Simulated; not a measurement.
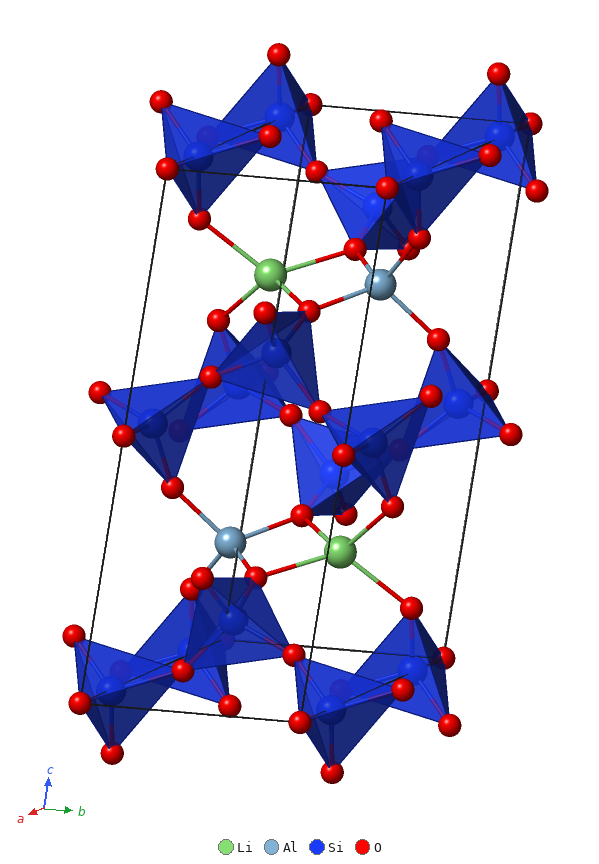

This polyhedral model is shown slightly off an axis. Atoms at the boundary of the conventional unit cell (the box) are drawn once for each face, edge or corner they touch. A few atoms beyond the faces are included.

The cell is given by a = 7.73 Å, b = 5.23 Å, c = 11.95 Å, α = 90.00°, β = 113.13°, γ = 90.00°.

The composition is LiAlSi4O10.

> What is Al bonded to?

Each Al has four O in a distorted tetrahedral arrangement at about 1.8 Å.

> What kind of network do the bonds form?

The bonds build a three-dimensional framework.

> What shapes are drawn, and how do they link up?

The polyhedra are SiO4 tetrahedra; they share corners.

The cell started as a structure listed in the Materials Project. Earlier steps of the study may have refined or changed the cell and positions. The program was used for an electronic-structure calculation on it.

At this level of theory the cell isn't at rest (stretched, at -4 GPa), so its distances can differ from those at equilibrium, the more so the softer the solid.

Timing: the run behind this (32 atoms in its input) needed 47 s on one thread of AMD EPYC 9R45 (Zen 5). Command: `dft run input.yaml --threads 1 --pin off --max-ram 2560MiB --backend cpu --events-out ev --progress --plain --runs-dir out`. The host was shared, and the program was a development build.
